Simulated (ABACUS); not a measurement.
## Run report: Os, geometry relaxation (part 1 of 3)

- system: Os (P6₃/mmc, 2 atoms in the cell)
- method: Kohn-Sham DFT of a periodic cell, PBEsol, GBRV ultrasoft 1.5 PBEsol, no spin polarisation (ABACUS 3.10.1)

The structure derives from an entry of the Crystallography Open Database.

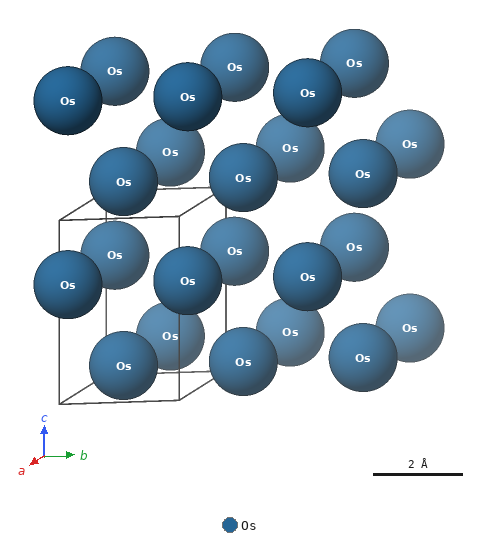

The input geometry (spheres-only view of the cell of the calculation, repeated 2 × 3 × 2, seen slightly off an axis).

**Input file**
```
INPUT_PARAMETERS
suffix              Os
calculation         cell-relax
basis_type          pw
pseudo_dir          ./
symmetry            1
dft_functional      pbesol
ecutwfc             40
pseudo_rcut         10
nspin               1
nbands              20
ks_solver           dav
smearing_method     fd
smearing_sigma      0.00367493
scf_thr             1e-08
scf_nmax            100
mixing_type         broyden
mixing_beta         0.7
cal_force           1
cal_stress          1
ecutrho             320
relax_nmax          60
force_thr_ev        0.005
relax_method        cg
out_stru            1
stress_thr          0.2
kpar                4
```

**File STRU**
```
ATOMIC_SPECIES
Os 190.2300 os_pbesol_v1.2.uspp.F.UPF

LATTICE_CONSTANT
1.8897261246

LATTICE_VECTORS
2.7341000000 0.0000000000 0.0000000000
-1.3670500000 2.3678000565 0.0000000000
0.0000000000 0.0000000000 4.3197000000

ATOMIC_POSITIONS
Direct

Os
0.0
2
0.6666666667 0.3333333333 0.7500000000 1 1 1
0.3333333333 0.6666666667 0.2500000000 1 1 1
```

**File KPT**
```
K_POINTS
0
Gamma
9 9 5 0 0 0
```

Run on 4 threads of Intel Xeon (Sapphire Rapids), 16 GiB of memory available, shared host.

Run as:
```bash
OMP_NUM_THREADS=1 mpirun -np 4 abacus > log
```

**The program's output**
```
ABACUS v3.10.1

               Atomic-orbital Based Ab-initio Computation at UStc

 ------------------------------------------------------------------------------------

 READING GENERAL INFORMATION
                           global_out_dir = OUT.Os/
                           global_in_card = INPUT
                               pseudo_dir = ./
                              orbital_dir =
                                    DSIZE = 4
                                    GSIZE = 1

 READING UNITCELL INFORMATION
                                    ntype = 1
                  lattice constant (Bohr) = 1.88973
              lattice constant (Angstrom) = 1

 READING ATOM TYPE 1
                               atom label = Os
                      L=0, number of zeta = 1
                      L=1, number of zeta = 1
                      L=2, number of zeta = 1
             number of atom for this type = 2

                        TOTAL ATOM NUMBER = 2
DIRECT COORDINATES
    atom                   x                   y                   z     mag                  vx                  vy                  vz
taud_Os1            0.6666666667        0.3333333333        0.7500000000  0.0000        0.0000000000        0.0000000000        0.0000000000
taud_Os2            0.3333333333        0.6666666667        0.2500000000  0.0000        0.0000000000        0.0000000000        0.0000000000

                          Volume (Bohr^3) = 188.716
                             Volume (A^3) = 27.9648

 Lattice vectors: (Cartesian coordinate: in unit of a_0)
              +2.7341                  +0                  +0
             -1.36705             +2.3678                  +0
                   +0                  +0             +4.3197
 Reciprocal vectors: (Cartesian coordinate: in unit of 2 pi/a_0)
            +0.365751           +0.211166                  -0
                   -0           +0.422333                  -0
                   +0                  -0           +0.231498
 The esolver type has been set to : ksdft_pw

                PAO radial cut off (Bohr) = 10

 Read in pseudopotential file is os_pbesol_v1.2.uspp.F.UPF
                     pseudopotential type = US
          exchange-correlation functional = PBEsol
                 nonlocal core correction = 1
                        valence electrons = 16
                                     lmax = 3
                           number of zeta = 5
                     number of projectors = 8
                           L of projector = 0
                           L of projector = 0
                           L of projector = 1
                           L of projector = 1
                           L of projector = 2
                           L of projector = 2
                           L of projector = 3
                           L of projector = 3
 XC functional updated to : pbesol
          exchange-correlation functional = PBESOL
     initial pseudo atomic orbital number = 26

 SETUP THE ELECTRONS NUMBER
            electron number of element Os = 16
      total electron number of element Os = 32
            AUTOSET number of electrons:  = 32
                           occupied bands = 16
                                   NBANDS = 20
                                   NLOCAL = 18

%%%%%%%%%%%%%%%%%%%%%%%%%%%%%%%%%%%%%%%%%%%%%%%%%%%%%%%%%%%%%%%%%%%%%%%%%%%%%%%%%%%%%%%%%%%%%%%%%%%%%%%%%%
 Warning: the number of valence electrons in pseudopotential > 8 for Os: [Xe] 4f14 5d6 6s2
 Pseudopotentials with additional electrons can yield (more) accurate outcomes, but may be less efficient.
 If you're confident that your chosen pseudopotential is appropriate, you can safely ignore this warning.
%%%%%%%%%%%%%%%%%%%%%%%%%%%%%%%%%%%%%%%%%%%%%%%%%%%%%%%%%%%%%%%%%%%%%%%%%%%%%%%%%%%%%%%%%%%%%%%%%%%%%%%%%%

 SETUP THE PLANE WAVE BASIS
 energy cutoff for charge/potential (unit:Ry) = 160
            fft grid for charge/potential = [ 24, 24, 36 ]
                        fft grid division = [ 1, 1, 1 ]
        big fft grid for charge/potential = [ 30, 30, 48 ]
                                     nbxx = 43200
                                     nrxx = 20736

 SETUP PLANE WAVES FOR CHARGE/POTENTIAL
                    number of plane waves = 6489
                         number of sticks = 301

 PARALLEL PW FOR CHARGE/POTENTIAL
     PROC   COLUMNS(POT)             PW
        1            301           6489
 --------------- sum -------------------
        1            301           6489
                            number of |g| = 375
                                  max |g| = 14.4476
                                  min |g| = 0

 energy cutoff for dense charge/potential (unit:Ry) = 320
      fft grid for dense charge/potential = [ 30, 30, 48 ]
                                     nrxx = 43200

 SETUP PLANE WAVES FOR dense CHARGE/POTENTIAL
                    number of plane waves = 18281
                         number of sticks = 583

 PARALLEL PW FOR dense CHARGE/POTENTIAL
     PROC   COLUMNS(POT)             PW
        1            583          18281
 --------------- sum -------------------
        1            583          18281
                            number of |g| = 932
                                  max |g| = 28.8848
                                  min |g| = 0

----------- Double Check Mixing Parameters Begin ------------
mixing_type: broyden
mixing_beta: 0.7
mixing_gg0: 1
mixing_gg0_min: 0.1
mixing_ndim: 8
----------- Double Check Mixing Parameters End ------------

 LATTICE VECTORS: (CARTESIAN COORDINATE: IN UNIT OF A0)
              +2.7341                  +0                  +0
             -1.36705             +2.3678                  +0
                   +0                  +0             +4.3197
                       right hand lattice = 1
                                   NORM_A = 2.7341
                                   NORM_B = 2.7341
                                   NORM_C = 4.3197
                           ALPHA (DEGREE) = 90
                           BETA  (DEGREE) = 90
                           GAMMA (DEGREE) = 120

 The lattice vectors have been changed (STRU_SIMPLE.cif)

(for optimal symmetric configuration:)
                             BRAVAIS TYPE = 4
                     BRAVAIS LATTICE NAME = 04. Hexagonal cell
                                    ibrav = 4
                                    IBRAV = 4
                                  BRAVAIS = HEXAGONAL CELL
                       LATTICE CONSTANT A = 2.7341
                                C/A RATIO = 1.57993
Original cell was already a primitive cell.
                        ROTATION MATRICES = 24
              PURE POINT GROUP OPERATIONS = 12
                   SPACE GROUP OPERATIONS = 24
                                       C2 = 3
                                       C3 = 2
                                       C4 = 0
                                       C6 = 0
                                       S1 = 3
                                       S3 = 0
                                       S4 = 0
                                       S6 = 2
                              POINT GROUP = D_3d
                                       C2 = 7
                                       C3 = 2
                                       C4 = 0
                                       C6 = 2
                                       S1 = 7
                                       S3 = 2
                                       S4 = 0
                                       S6 = 2
               POINT GROUP IN SPACE GROUP = D_6h

 SETUP K-POINTS
                                    nspin = 1
                   Input type of k points = Monkhorst-Pack(Gamma)
                                   nkstot = 405
                       right hand lattice = 1
(for reciprocal lattice: )
                             BRAVAIS TYPE = 4
                     BRAVAIS LATTICE NAME = 04. Hexagonal cell
                                    ibrav = 4
                       right hand lattice = 1
(for k-lattice: )
                             BRAVAIS TYPE = 4
                     BRAVAIS LATTICE NAME = 04. Hexagonal cell
                                    ibrav = 4
                       right hand lattice = 1
                        ROTATION MATRICES = 24
                               nkstot_ibz = 36
K-POINTS REDUCTION ACCORDING TO SYMMETRY
     IBZ    DIRECT_X    DIRECT_Y    DIRECT_Z  WEIGHT  ibz2bz
       1  0.00000000  0.00000000  0.00000000  0.0025       0
       2 -0.11111111  0.11111111  0.00000000  0.0148       1
       3 -0.22222222  0.22222222  0.00000000  0.0148       2
       4 -0.33333333  0.33333333  0.00000000  0.0148       3
       5 -0.44444444  0.44444444  0.00000000  0.0148       4
       6 -0.11111111  0.22222222  0.00000000  0.0148      10
       7 -0.22222222  0.33333333  0.00000000  0.0296      11
       8 -0.33333333  0.44444444  0.00000000  0.0296      12
       9  0.44444444  0.44444444  0.00000000  0.0148      13
      10 -0.22222222  0.44444444  0.00000000  0.0148      20
      11  0.44444444  0.33333333  0.00000000  0.0296      21
      12  0.33333333  0.33333333  0.00000000  0.0049      30
      13  0.00000000  0.00000000  0.20000000  0.0049      81
      14 -0.11111111  0.11111111  0.20000000  0.0296      82
      15 -0.22222222  0.22222222  0.20000000  0.0296      83
      16 -0.33333333  0.33333333  0.20000000  0.0296      84
      17 -0.44444444  0.44444444  0.20000000  0.0296      85
      18 -0.11111111  0.22222222  0.20000000  0.0296      91
      19 -0.22222222  0.33333333  0.20000000  0.0593      92
      20 -0.33333333  0.44444444  0.20000000  0.0593      93
      21  0.44444444  0.44444444  0.20000000  0.0296      94
      22 -0.22222222  0.44444444  0.20000000  0.0296     101
      23  0.44444444  0.33333333  0.20000000  0.0593     102
      24  0.33333333  0.33333333  0.20000000  0.0099     111
      25  0.00000000  0.00000000  0.40000000  0.0049     162
      26 -0.11111111  0.11111111  0.40000000  0.0296     163
      27 -0.22222222  0.22222222  0.40000000  0.0296     164
      28 -0.33333333  0.33333333  0.40000000  0.0296     165
      29 -0.44444444  0.44444444  0.40000000  0.0296     166
      30 -0.11111111  0.22222222  0.40000000  0.0296     172
[... 6 further k points ...]

                               nkstot now = 36
[... K-POINTS DIRECT COORDINATES: 36 rows ...]

           k-point number in this process = 9
       minimum distributed K point number = 9
[... stars of the k points ...]

[... K-POINTS CARTESIAN COORDINATES: 9 rows ...]

[... K-POINTS DIRECT COORDINATES: 9 rows ...]

 SETUP PLANE WAVES FOR WAVE FUNCTIONS
     energy cutoff for wavefunc (unit:Ry) = 40
              fft grid for wave functions = [ 24, 24, 36 ]
                    number of plane waves = 1291
                         number of sticks = 97

 PARALLEL PW FOR WAVE FUNCTIONS
     PROC   COLUMNS(POT)             PW
        1             97           1291
 --------------- sum -------------------
        1             97           1291

 SETUP NONLOCAL PSEUDOPOTENTIALS IN PLANE WAVE BASIS
 Os non-local projectors:
 projector 1 L=0
 projector 2 L=0
 projector 3 L=1
 projector 4 L=1
 projector 5 L=2
 projector 6 L=2
 projector 7 L=3
 projector 8 L=3
      TOTAL NUMBER OF NONLOCAL PROJECTORS = 64

 Init Non-Local PseudoPotential table :
 Init Non-Local-Pseudopotential done.

                                     npwx = 821

 Make real space PAO into reciprocal space.
       max mesh points in Pseudopotential = 819
     dq(describe PAO in reciprocal space) = 0.01
                                    max q = 1272

 number of pseudo atomic orbitals for Os is 5
WARNING: norm of atomic wavefunction # 4 of atomic type Os is 0.999992, renormalized
WARNING: norm of atomic wavefunction # 5 of atomic type Os is 0.998838, renormalized

 -------------------------------------------
 STEP OF RELAXATION : 1
 -------------------------------------------
                                 init_chg = atomic

 PW ALGORITHM --------------- ION=   1  ELEC=   1--------------------------------

 Density error is 0.411748713837
                          Error Threshold = 0.01
----------------------------------------------------------
     Energy           Rydberg                 eV
----------------------------------------------------------
 E_KohnSham     -397.0289824896      -5401.8564330010
 E_Harris       -403.9762498221      -5496.3788542523
 E_Fermi        2.0423888357         27.7881256970
----------------------------------------------------------

 PW ALGORITHM --------------- ION=   1  ELEC=   2--------------------------------

 Density error is 0.0188992983595
                          Error Threshold = 0.00128671473074
----------------------------------------------------------
     Energy           Rydberg                 eV
----------------------------------------------------------
 E_KohnSham     -397.1387994871      -5403.3505699039
 E_Harris       -395.7541860375      -5384.5119374620
 E_Fermi        1.9225157029         26.1571680537
----------------------------------------------------------

 PW ALGORITHM --------------- ION=   1  ELEC=   3--------------------------------

 Density error is 0.000112969500869
                          Error Threshold = 5.90603073735e-05
----------------------------------------------------------
     Energy           Rydberg                 eV
----------------------------------------------------------
 E_KohnSham     -397.1435134611      -5403.4147068104
 E_Harris       -397.2076896231      -5404.2878682896
 E_Fermi        1.9433449798         26.4405649046
----------------------------------------------------------

 PW ALGORITHM --------------- ION=   1  ELEC=   4--------------------------------

 Density error is 3.16084958626e-06
                          Error Threshold = 3.53029690215e-07
----------------------------------------------------------
     Energy           Rydberg                 eV
----------------------------------------------------------
 E_KohnSham     -397.1435679807      -5403.4154485879
 E_Harris       -397.1261426131      -5403.1783642991
 E_Fermi        1.9422430252         26.4255720442
```
